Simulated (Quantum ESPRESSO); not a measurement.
**Electronic-structure run, with input and output: CoO (part 2 of 2)**

The same run, continued: CoO (2 atoms in the cell); Kohn-Sham DFT of a periodic cell, revPBE, DFT+U, PseudoDojo 0.4.1 SR PBE standard (Quantum ESPRESSO 7.5); cutoff 1047.64 eV, 3×3×3 k-mesh, cold smearing of 0.1 eV, non-collinear spins. The structure derives from a Materials Project entry. The settings are looser than a standard set-up, so the numbers are not reference values.

**The program's output, continued**
```
     total magnetization       =     1.73     1.73     1.73 Bohr mag/cell
     absolute magnetization    =     3.03 Bohr mag/cell

     iteration # 85     ecut=    77.00 Ry     beta= 0.30
     Davidson diagonalization with overlap
     ethr =  1.86E-12,  avg # of iterations =  2.0

     total energy              =    -339.01305470 Ry
     estimated scf accuracy    <          4.1E-10 Ry

     total magnetization       =     1.73     1.73     1.73 Bohr mag/cell
     absolute magnetization    =     3.03 Bohr mag/cell

     iteration # 86     ecut=    77.00 Ry     beta= 0.30
     Davidson diagonalization with overlap
     ethr =  1.79E-12,  avg # of iterations =  2.0

 ==============================================================================
     atom number    1 relative position :    0.0000   0.0000   0.0000
     charge :    14.540863  (integrated on a sphere of radius 0.288)
     magnetization :          1.504164    1.504154    1.503896
     magnetization/charge:    0.103444    0.103443    0.103426
     polar coord.: r, theta, phi [deg] :     2.605128   54.740324   44.999804

 ==============================================================================

 ==============================================================================
     atom number    2 relative position :    0.0118   0.0079   1.1978
     charge :     5.774115  (integrated on a sphere of radius 0.288)
     magnetization :          0.162177    0.162219    0.162127
     magnetization/charge:    0.028087    0.028094    0.028078
     polar coord.: r, theta, phi [deg] :     0.280894   54.747342   45.007449

 ==============================================================================

     End of self-consistent calculation

     ================= HUBBARD OCCUPATIONS ================
     ------------------------ ATOM    1 ------------------------
     Tr[ns(  1)] (up, down, total) =   4.42769  2.88859  7.31628
     eigenvalues:
       0.108  0.132  0.542  0.549  0.993  0.997  0.997  0.999  0.999  0.999
     eigenvectors (columns):
       0.001 -0.010  0.230  0.023 -0.229  0.018  0.001 -0.457  0.426  0.054
       0.142 -0.235  0.111 -0.068  0.116 -0.441  0.250  0.212  0.218  0.212
      -0.246 -0.135  0.047  0.142  0.067 -0.249 -0.442  0.121  0.179 -0.301
      -0.137 -0.090 -0.072 -0.255 -0.094 -0.183 -0.322 -0.176 -0.233  0.414
       0.078 -0.156 -0.182  0.124 -0.163 -0.323  0.182 -0.308 -0.280 -0.290
      -0.002  0.027 -0.627 -0.063  0.625  0.013  0.001 -0.335  0.312  0.039
      -0.388  0.642 -0.304  0.185 -0.316 -0.323  0.183  0.155  0.160  0.155
       0.673  0.368 -0.128 -0.388 -0.182 -0.182 -0.323  0.088  0.131 -0.221
       0.374  0.245  0.196  0.696  0.257 -0.134 -0.236 -0.129 -0.171  0.303
      -0.213  0.425  0.498 -0.340  0.447 -0.236  0.133 -0.225 -0.205 -0.212
     occupations, | n_(i1, i2)^(sigma1, sigma2) |:
       0.949  0.026  0.015  0.019  0.032  0.095  0.050  0.028  0.036  0.063
       0.026  0.851  0.011  0.010  0.057  0.050  0.284  0.022  0.019  0.109
       0.015  0.011  0.838  0.046  0.010  0.028  0.022  0.308  0.087  0.019
       0.019  0.010  0.046  0.888  0.011  0.036  0.019  0.087  0.213  0.022
       0.032  0.057  0.010  0.011  0.901  0.063  0.109  0.019  0.022  0.188
       0.095  0.050  0.028  0.036  0.063  0.815  0.096  0.055  0.070  0.121
       0.050  0.284  0.022  0.019  0.109  0.096  0.450  0.042  0.037  0.212
       0.028  0.022  0.308  0.087  0.019  0.055  0.042  0.402  0.169  0.038
       0.036  0.019  0.087  0.213  0.022  0.070  0.037  0.169  0.586  0.042
       0.063  0.109  0.019  0.022  0.188  0.121  0.212  0.038  0.042  0.636
     Atomic magnetic moment mx, my, mz =     1.539377    1.539355    1.539107

     Number of occupied Hubbard levels =    7.3163

          k = 0.0000 0.0000 0.0000 (  1455 PWs)   bands (ev):

   -82.7136 -79.9453 -46.5856 -45.7722 -45.7659 -43.3266 -42.9815 -42.9792
    -5.5800  -5.1430   8.2318   8.3758   8.4531   8.6355   9.3876  10.9491
    11.3500  11.5475  11.6503  11.8563  12.0453  12.1740  12.9730  12.9998
    15.5991  15.8475  16.1283  16.5084  31.0896  31.3224  32.0863  32.3587
    32.5680  32.8904  33.2374  33.5759  35.8319  35.9468  36.5590  36.7128
    36.7853  37.5520

          k =-0.0006-0.3835 0.1417 (  1469 PWs)   bands (ev):

   -82.7115 -79.9425 -46.5978 -45.7916 -45.7714 -43.3411 -43.0042 -42.9851
    -4.6545  -4.1901   6.5024   6.9427   7.2517   7.6580   8.9995   9.4627
    10.3061  10.5829  10.6551  12.1124  13.1777  13.2296  13.7513  14.0629
    17.6855  18.1461  19.1392  19.5396  24.7706  25.3167  28.7947  29.2945
    29.3177  29.8520  34.4145  34.8838  36.4107  36.9850  37.3616  37.8454
    41.3496  41.6556

          k =-0.3318 0.1910 0.1412 (  1467 PWs)   bands (ev):

   -82.7115 -79.9425 -46.5976 -45.7919 -45.7708 -43.3407 -43.0042 -42.9847
    -4.6588  -4.1946   6.4978   6.9515   7.2558   7.6477   8.9960   9.4604
    10.3211  10.5796  10.6584  12.1181  13.1774  13.2313  13.7425  14.0666
    17.6822  18.1428  19.1444  19.5442  24.7451  25.2903  28.8142  29.3377
    29.3446  29.9007  34.4434  34.9106  36.4187  36.9961  37.3777  37.8596
    41.3292  41.6341

          k =-0.3325-0.1925 0.2828 (  1477 PWs)   bands (ev):

   -82.7099 -79.9409 -46.6120 -45.7844 -45.7784 -43.3574 -42.9952 -42.9933
    -4.6496  -3.9785   6.5689   8.2709   8.6206   8.7397   8.8393   8.8572
    10.1021  10.6950  10.7484  10.8121  11.0738  11.1132  14.2922  14.3081
    16.7145  16.9130  20.4561  21.4065  25.2462  25.8277  26.6751  26.9886
    29.9721  30.1382  30.5055  30.6623  41.4803  42.1426  42.4383  43.1969
    44.8555  44.9926

          k =-0.3312 0.5745-0.0005 (  1472 PWs)   bands (ev):

   -82.7092 -79.9405 -46.6102 -45.7991 -45.7768 -43.3549 -43.0123 -42.9913
    -4.3513  -3.6256   6.8665   7.3171   7.4187   7.9818   8.7030   9.2134
     9.3052  10.5047  10.5073  10.9534  11.8332  12.7394  13.9920  14.2780
    16.8113  18.2217  22.9245  23.1619  23.4415  23.8183  24.5135  24.9549
    29.3488  29.9384  33.4125  33.8397  37.5657  37.8041  41.3791  41.9248
    43.2633  43.8676

          k = 0.3284 0.1898 0.1346 (  1483 PWs)   bands (ev):

   -82.7120 -79.9430 -46.5973 -45.7873 -45.7749 -43.3407 -43.0031 -42.9854
    -4.6918  -4.2294   6.4303   7.0968   7.1636   7.6343   9.0110   9.5310
    10.4067  10.4998  10.7511  12.1539  13.1925  13.2147  13.7174  13.9106
    17.6475  18.1604  19.2010  19.5790  24.5536  25.0952  29.0275  29.5230
    29.6752  30.2035  34.6546  35.1331  36.5962  37.2296  37.3678  37.8394
    41.2032  41.5158

          k = 0.3278-0.1937 0.2763 (  1477 PWs)   bands (ev):

   -82.7109 -79.9409 -46.5963 -45.7950 -45.7814 -43.3388 -43.0116 -42.9938
    -4.6870  -4.0162   6.8087   7.8652   8.3811   8.5652   8.7842   9.5077
    10.4783  10.7530  10.8251  10.9286  11.3773  12.0261  12.6774  14.2683
    16.3479  17.2025  20.3549  21.3178  25.1075  25.6319  26.5980  27.1800
    29.9734  30.4822  30.5460  31.0720  41.7586  42.3932  42.5036  43.2479
    44.5883  44.6850

          k = 0.3291 0.5732-0.0070 (  1485 PWs)   bands (ev):

   -82.7099 -79.9407 -46.6034 -45.7946 -45.7873 -43.3471 -43.0103 -43.0006
    -4.3575  -3.6464   6.5649   7.2022   7.4869   8.2568   8.5715   9.0894
     9.7049  10.5359  10.6718  10.9232  12.0499  12.7261  13.5509  14.2702
    17.1646  17.9053  22.9122  23.2063  23.6501  23.7443  24.4159  24.7856
    29.6970  30.3096  33.3042  33.8440  37.9309  38.0898  41.6666  42.1316
    43.1884  43.7797

          k =-0.0034 0.3808 0.2758 (  1475 PWs)   bands (ev):

   -82.7109 -79.9409 -46.5960 -45.7987 -45.7774 -43.3386 -43.0132 -42.9919
    -4.6887  -4.0179   6.8096   7.8674   8.3812   8.5670   8.7824   9.5110
    10.4720  10.7642  10.8232  10.9241  11.3799  12.0210  12.6759  14.2726
    16.3489  17.2035  20.3516  21.3139  25.0926  25.6176  26.6136  27.1944
    29.9531  30.4630  30.5816  31.1046  41.7765  42.4101  42.5111  43.2589
    44.6238  44.7085

          k =-0.0040-0.0027 0.4175 (  1464 PWs)   bands (ev):

   -82.7108 -79.9420 -46.5984 -45.7891 -45.7768 -43.3416 -43.0051 -42.9872
    -4.6037  -4.1370   6.6005   6.8869   7.1987   7.6795   8.9862   9.3619
    10.1967  10.5069  10.7045  12.1247  13.1740  13.2395  13.9724  14.0238
    17.7167  18.1497  19.0798  19.4927  25.0923  25.6357  28.5673  28.6568
    29.1595  29.2167  34.0846  34.5501  36.6081  36.9241  37.1067  37.4350
    41.7459  42.0275

          k =-0.0028 0.7642 0.1341 (  1480 PWs)   bands (ev):

   -82.7093 -79.9402 -46.6043 -45.7978 -45.7861 -43.3480 -43.0116 -43.0015
    -4.3094  -3.5931   6.6408   7.0335   7.5462   8.2800   8.5061   9.0640
     9.5618  10.2462  10.8526  11.0013  12.2294  12.6964  13.8144  14.1553
    17.1448  17.9409  22.5946  23.1718  23.3475  24.1048  24.4974  24.8817
    29.0523  29.6565  33.9266  34.4169  37.4399  37.6205  41.4041  41.8510
    43.6881  44.2400

          k = 0.6603-0.0012-0.0065 (  1484 PWs)   bands (ev):

   -82.7099 -79.9407 -46.6033 -45.7980 -45.7836 -43.3469 -43.0118 -42.9988
    -4.3599  -3.6492   6.5630   7.2110   7.4836   8.2499   8.5679   9.0851
     9.7026  10.5500  10.6662  10.9253  12.0544  12.7323  13.5383  14.2779
    17.1607  17.9067  22.9030  23.2305  23.6675  23.7425  24.4024  24.7707
    29.7354  30.3473  33.2871  33.8262  37.9576  38.1165  41.6914  42.1555
    43.1664  43.7595

          k = 0.6596-0.3847 0.1352 (  1479 PWs)   bands (ev):

   -82.7093 -79.9402 -46.6041 -45.7945 -45.7893 -43.3477 -43.0100 -43.0031
    -4.3118  -3.5952   6.6404   7.0420   7.5486   8.2788   8.5049   9.0595
     9.5642  10.2589  10.8462  11.0008  12.2285  12.6936  13.8122  14.1504
    17.1461  17.9352  22.6170  23.1936  23.3205  24.0755  24.5085  24.8941
    29.0759  29.6814  33.8896  34.3800  37.4594  37.6413  41.4108  41.8547
    43.6623  44.2165

          k = 0.6609 0.3822-0.1482 (  1476 PWs)   bands (ev):

   -82.7091 -79.9404 -46.6106 -45.7945 -45.7819 -43.3555 -43.0111 -42.9932
    -4.3420  -3.6156   6.8798   7.3329   7.3762   7.9745   8.6981   9.2045
     9.2845  10.4507  10.5001  11.0141  11.9289  12.7307  13.9612  14.2798
    16.8073  18.2288  22.8508  23.1219  23.3421  23.7868  24.6479  25.1081
    29.1687  29.7642  33.5813  34.0001  37.4387  37.6866  41.3409  41.8877
    43.4423  44.0504

     the Fermi energy is    14.0056 ev

!    total energy              =    -339.01305471 Ry
     estimated scf accuracy    <          3.7E-10 Ry
     smearing contrib. (-TS)   =      -0.00021562 Ry
     internal energy E=F+TS    =    -339.01283909 Ry

     The total energy is F=E-TS. E is the sum of the following terms:
     one-electron contribution =    -152.06149564 Ry
     hartree contribution      =      90.90446992 Ry
     xc contribution           =     -64.63997589 Ry
     ewald contribution        =    -213.33532223 Ry
     Hubbard energy            =       0.11948474 Ry

     total magnetization       =     1.73     1.73     1.73 Bohr mag/cell
     absolute magnetization    =     3.03 Bohr mag/cell

     convergence has been achieved in  86 iterations

     Forces acting on atoms (cartesian axes, Ry/au):

     atom    1 type  1   force =     0.00000000    0.00000000    0.00000000
     atom    2 type  2   force =     0.00000000    0.00000000    0.00000000

     Total force =     0.000000     Total SCF correction =     0.000000

     Computing stress (Cartesian axis) and pressure

          total   stress  (Ry/bohr**3)                   (kbar)     P=      -26.96
  -0.00030301  -0.00016346   0.00021258          -44.57      -24.05       31.27
  -0.00016346  -0.00011187   0.00011298          -24.05      -16.46       16.62
   0.00021258   0.00011298  -0.00013498           31.27       16.62      -19.86

=------------------------------------------------------------------------------=
   JOB DONE.
=------------------------------------------------------------------------------=
```

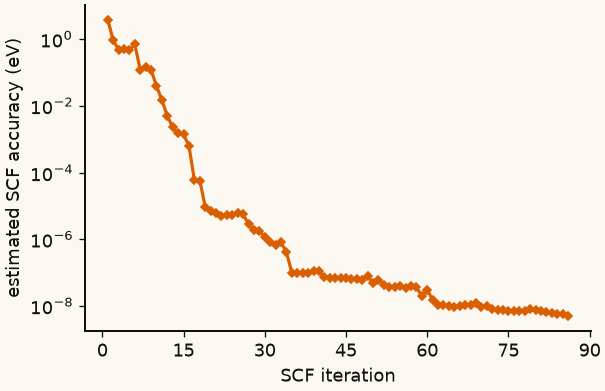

Convergence of the self-consistent field: estimated SCF accuracy against the iteration. The field takes 86 iterations in all.

The run was set up as follows.

**The input**
```
&CONTROL
  calculation = 'scf'
  prefix = 'pwscf'
  outdir = './tmp'
  pseudo_dir = './pseudo'
  tprnfor = .true.
  tstress = .true.
  disk_io = 'low'
/
&SYSTEM
  ibrav = 0
  nat = 2
  ntyp = 2
  ecutwfc = 77
  nbnd = 42
  input_dft = 'revpbe'
  occupations = 'smearing'
  smearing = 'mv'
  degauss = 0.00734986
  noncolin = .true.
  starting_magnetization(1) = 0.1177
  angle1(1) = 54.74
  angle2(1) = 45
  starting_magnetization(2) = 0
/
&ELECTRONS
  conv_thr = 4d-10
  electron_maxstep = 120
  mixing_beta = 0.3
/
ATOMIC_SPECIES
Co    58.9332 Co.upf
O     15.9990 O.upf
CELL_PARAMETERS angstrom
   1.5451130000    0.8929470000    2.4238070000
  -1.4942240000    0.8871440000    2.3944760000
   0.0204190000   -1.7326520000    2.3922420000
ATOMIC_POSITIONS crystal
Co     0.0000000000    0.0000000000    0.0000000000
O      0.5000000000    0.5000000000    0.5000000000
K_POINTS automatic
3 3 3 0 0 0
HUBBARD {ortho-atomic}
U Co-3d 4.5
```

**File bands.in**
```
&CONTROL
  calculation = 'bands'
  prefix = 'pwscf'
  outdir = './tmp'
  pseudo_dir = './pseudo'
  disk_io = 'low'
  verbosity = 'high'
/
&SYSTEM
  ibrav = 0
  nat = 2
  ntyp = 2
  ecutwfc = 77
  nbnd = 42
  input_dft = 'revpbe'
  occupations = 'smearing'
  smearing = 'mv'
  degauss = 0.00734986
  noncolin = .true.
  starting_magnetization(1) = 0.1177
  angle1(1) = 54.74
  angle2(1) = 45
  starting_magnetization(2) = 0
/
&ELECTRONS
  conv_thr = 1d-08
  electron_maxstep = 120
  mixing_beta = 0.3
  diago_full_acc = .true.
/
ATOMIC_SPECIES
Co    58.9332 Co.upf
O     15.9990 O.upf
CELL_PARAMETERS angstrom
   1.5451130000    0.8929470000    2.4238070000
  -1.4942240000    0.8871440000    2.3944760000
   0.0204190000   -1.7326520000    2.3922420000
ATOMIC_POSITIONS crystal
Co     0.0000000000    0.0000000000    0.0000000000
O      0.5000000000    0.5000000000    0.5000000000
K_POINTS crystal
60
 0.0000000000  0.0000000000 -0.5000000000 1
 0.0000000000  0.0000000000 -0.4285714286 1
 0.0000000000  0.0000000000 -0.3571428571 1
 0.0000000000  0.0000000000 -0.2857142857 1
 0.0000000000  0.0000000000 -0.2142857143 1
 0.0000000000  0.0000000000 -0.1428571429 1
 0.0000000000  0.0000000000 -0.0714285714 1
 0.0000000000  0.0000000000  0.0000000000 1
 0.0000000000 -0.0714285714  0.0000000000 1
 0.0000000000 -0.1428571429  0.0000000000 1
 0.0000000000 -0.2142857143  0.0000000000 1
 0.0000000000 -0.2857142857  0.0000000000 1
 0.0000000000 -0.3571428571  0.0000000000 1
 0.0000000000 -0.4285714286  0.0000000000 1
 0.0000000000 -0.5000000000  0.0000000000 1
 0.0000000000 -0.5000000000 -0.5000000000 1
 0.0000000000 -0.4444444444 -0.4444444444 1
 0.0000000000 -0.3888888889 -0.3888888889 1
 0.0000000000 -0.3333333333 -0.3333333333 1
 0.0000000000 -0.2777777778 -0.2777777778 1
 0.0000000000 -0.2222222222 -0.2222222222 1
 0.0000000000 -0.1666666667 -0.1666666667 1
 0.0000000000 -0.1111111111 -0.1111111111 1
 0.0000000000 -0.0555555556 -0.0555555556 1
 0.0000000000  0.0000000000  0.0000000000 1
-0.0714285714  0.0000000000  0.0000000000 1
-0.1428571429  0.0000000000  0.0000000000 1
-0.2142857143  0.0000000000  0.0000000000 1
-0.2857142857  0.0000000000  0.0000000000 1
-0.3571428571  0.0000000000  0.0000000000 1
-0.4285714286  0.0000000000  0.0000000000 1
-0.5000000000  0.0000000000  0.0000000000 1
-0.5000000000  0.0000000000 -0.5000000000 1
-0.4444444444  0.0000000000 -0.4444444444 1
-0.3888888889  0.0000000000 -0.3888888889 1
-0.3333333333  0.0000000000 -0.3333333333 1
-0.2777777778  0.0000000000 -0.2777777778 1
-0.2222222222  0.0000000000 -0.2222222222 1
-0.1666666667  0.0000000000 -0.1666666667 1
-0.1111111111  0.0000000000 -0.1111111111 1
-0.0555555556  0.0000000000 -0.0555555556 1
 0.0000000000  0.0000000000  0.0000000000 1
-0.0555555556 -0.0555555556  0.0000000000 1
-0.1111111111 -0.1111111111  0.0000000000 1
-0.1666666667 -0.1666666667  0.0000000000 1
-0.2222222222 -0.2222222222  0.0000000000 1
-0.2777777778 -0.2777777778  0.0000000000 1
-0.3333333333 -0.3333333333  0.0000000000 1
-0.3888888889 -0.3888888889  0.0000000000 1
-0.4444444444 -0.4444444444  0.0000000000 1
-0.5000000000 -0.5000000000  0.0000000000 1
-0.5000000000 -0.5000000000 -0.5000000000 1
-0.4375000000 -0.4375000000 -0.4375000000 1
-0.3750000000 -0.3750000000 -0.3750000000 1
-0.3125000000 -0.3125000000 -0.3125000000 1
-0.2500000000 -0.2500000000 -0.2500000000 1
-0.1875000000 -0.1875000000 -0.1875000000 1
-0.1250000000 -0.1250000000 -0.1250000000 1
-0.0625000000 -0.0625000000 -0.0625000000 1
 0.0000000000  0.0000000000  0.0000000000 1
HUBBARD {ortho-atomic}
U Co-3d 4.5
```

Launch command:
```bash
OMP_NUM_THREADS=1 pw.x -in pw.in > pw.out
OMP_NUM_THREADS=1 pw.x -in bands.in > bands.out
```

**Summary**

```json
{"quantity": "outcome", "value": "converged"}
{"quantity": "space group (tolerance 0.01 Å)", "value": "C2/m (12)"}
{"quantity": "electrons treated", "value": "23"}
{"quantity": "free energy", "value": "−4612.5076 eV"}
{"quantity": "Fermi energy", "value": "14.006 eV"}
{"quantity": "gap on the k-point mesh", "value": "none (metallic)"}
{"quantity": "net moment of the cell", "value": "3.00 μB"}
{"quantity": "integrated absolute moment", "value": "3.03 μB"}
{"quantity": "pressure", "value": "−2.70 GPa"}
{"quantity": "largest force (length of the vector)", "value": "under 0.001 eV/Å"}
{"quantity": "hardware", "value": "1 thread of AMD EPYC (Zen 3), 192 GiB of memory available, shared host"}
{"quantity": "wall time", "value": "4 min"}
{"quantity": "peak memory", "value": "0.17 GiB"}
```

**Notes**

Settings noted for this run: k set to [3, 3, 3] (from [4, 4, 4]); ecut_scale set to 0.8. The settings depart from the standard set-up of this series, which can bear on the numbers. Also noted for this run: potentials made for another functional. Points of doubt noted for this run: coarse mesh; potentials made for another functional.
